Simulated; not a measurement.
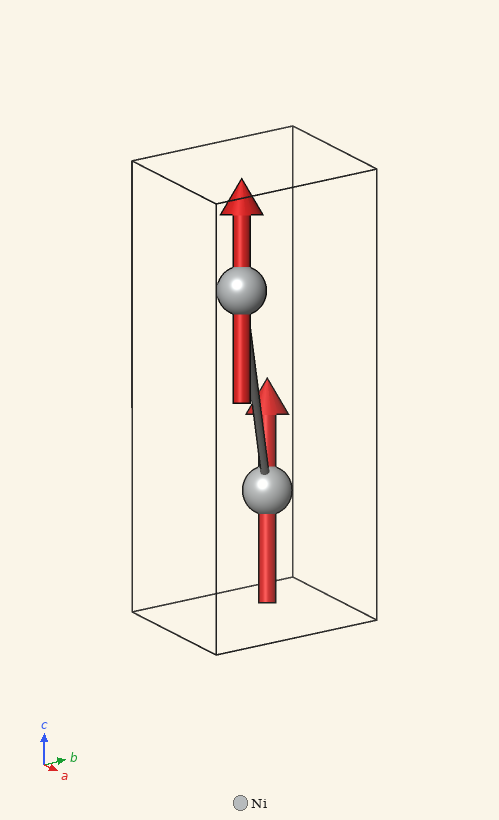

Figure: ball-and-stick view slightly off an axis. Thin lines show the simulation cell, with boundary atoms drawn in all their periodic places. Arrows are the site magnetic moments above 0.25 μB; longer means larger, and red and blue are up and down (without spin-orbit coupling the axis itself is arbitrary).

This is the state reached for Ni. Theory: DFT PBEsol, scalar-relativistic, plane waves, PAW. Numerical settings: a cutoff energy of 420 eV, an 18×18×10 sampling of the Brillouin zone, Gaussian smearing of 0.1 eV, collinear spins.

Characterise the magnetic order.

Ferromagnetic (within this cell). Site moments: 2 Ni +0.7 μB. The net spin moment of the whole cell is 1.3 μB.

The model was built from a structure listed in the Materials Project, with elements exchanged, so it need not be a known form of the compound. The cell was then strained or its atoms displaced on purpose. The program was used for an electronic-structure calculation on it.

At this level of theory the cell isn't at rest (stretched, at -26 GPa), so its distances can differ from those at equilibrium, the more so the softer the solid, and its magnetic state may change on relaxation.

Time and hardware: the PBEsol single point behind this (2 atoms in its input) needed 9.4 s of wall time on one thread (processor not recorded). Command: `dft run input.yaml --threads 1 --pin off --max-ram 1331MiB --backend cpu --events-out ev --progress --plain --runs-dir out`. The program was a development build.
